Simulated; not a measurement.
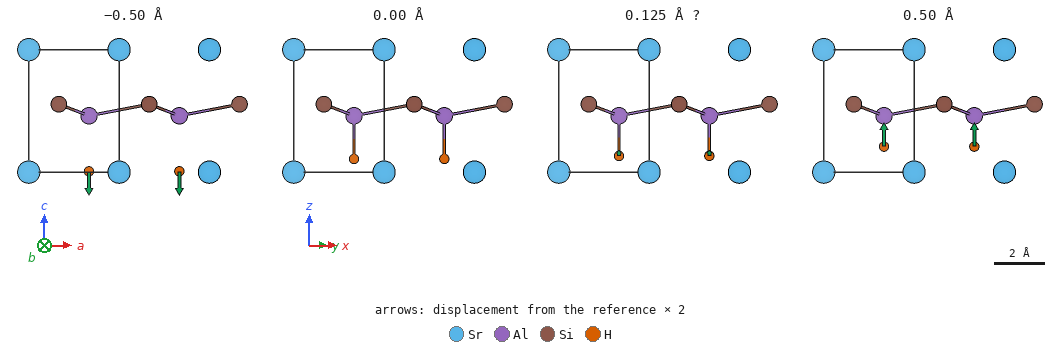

Energy scan for a crystal of SrAlSiH (P3m1), in which the whole H sublattice is shifted rigidly, along Cartesian [0 0 1], all else fixed. Style: ball-and-stick. Shown: the cell of the calculation, repeated 2 × 1 × 1 with one cell outlined, along the b axis. Green arrows: displacements from the reference.

The calculation used DFT PBE, scalar-relativistic, plane waves, PAW. Set-up: plane-wave cutoff 420 eV; k-point mesh 9 × 9 × 6; occupations gaussian; smearing width 0.05 eV; no spin polarisation. Energies (free energies at the smearing named) are counted from the cell as listed in its source, which wasn't relaxed.

| displacement (Å) | energy change (meV/cell) |
| --- | --- |
| −0.500 | 294 |
| −0.375 | 199 |
| −0.250 | 106 |
| 0.000 | 0 |
| 0.125 | ? |
| 0.375 | 747 |
| 0.500 | 1674 |

**One row is withheld. What is its energy?**

A straight line between the two neighbours gives 249 meV/cell. A cubic through the four nearest rows (−0.250, 0.000, 0.375, 0.500) gives, with Lagrange weights, (−0.1000)(106) + (0.7500)(0) + (0.6000)(747) + (−0.2500)(1674) = 19 meV/cell. The calculation gives 56 meV/cell, so the cubic is 37 meV/cell too low and the straight line 193 meV/cell too high, as the curve bends upwards here.

The whole profile:

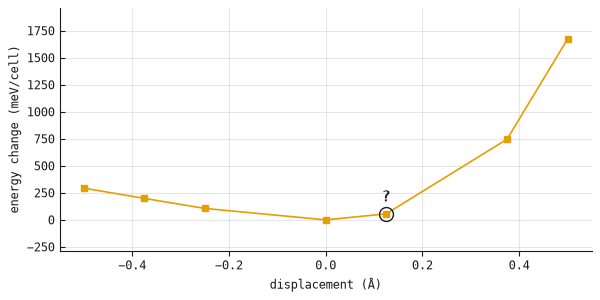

Time and hardware: 7 of the runs behind this (PBE single point; inputs of 4 atoms) needed 6.5 to 11 s of wall time each (median 7.6 s), on one thread (processor not recorded). The program was a development build.
